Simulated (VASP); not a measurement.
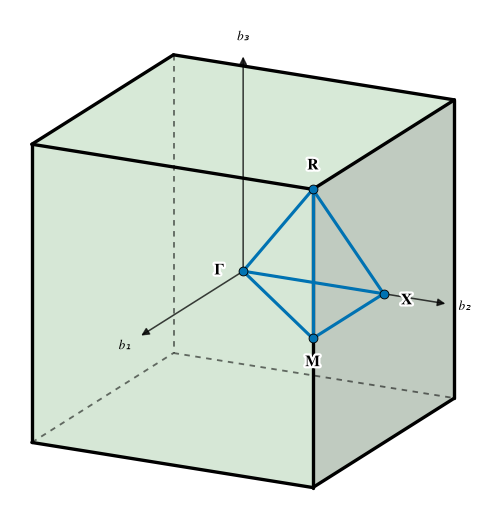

For Cu2O, the geometry relaxed with VASP Kohn-Sham DFT of a periodic cell, PBE with D3, VASP PAW PBE potentials, recommended in VASP 6.6.1: the figure shows the first Brillouin zone with its special points and a band path. Symmetry computed with spglib at a tolerance of 0.002 Å; standard conventional cell.

Labels and path follow the convention of Hinuma et al. (2017), as computed by seekpath; the arrows show the directions of the reciprocal primitive vectors b₁, b₂, b₃.

> Which Bravais lattice has this zone?

A simple cubic lattice (cP; extended symbol cP2). The zone is a cube: 6 faces (6 with 4 edges), 12 edges, 8 vertices.

> Write the standard path through the labelled points.

Γ–X–M–Γ–R–X | R–M

Timing: the PBE+D3 cell relaxation behind this (6 atoms in its input) took 97 s (wall time) on one MPI rank of Intel Xeon Platinum 8488C (Sapphire Rapids). Command: `mpirun -np 1 vasp_std > vasp.out`. The host was shared, so the time is rough.
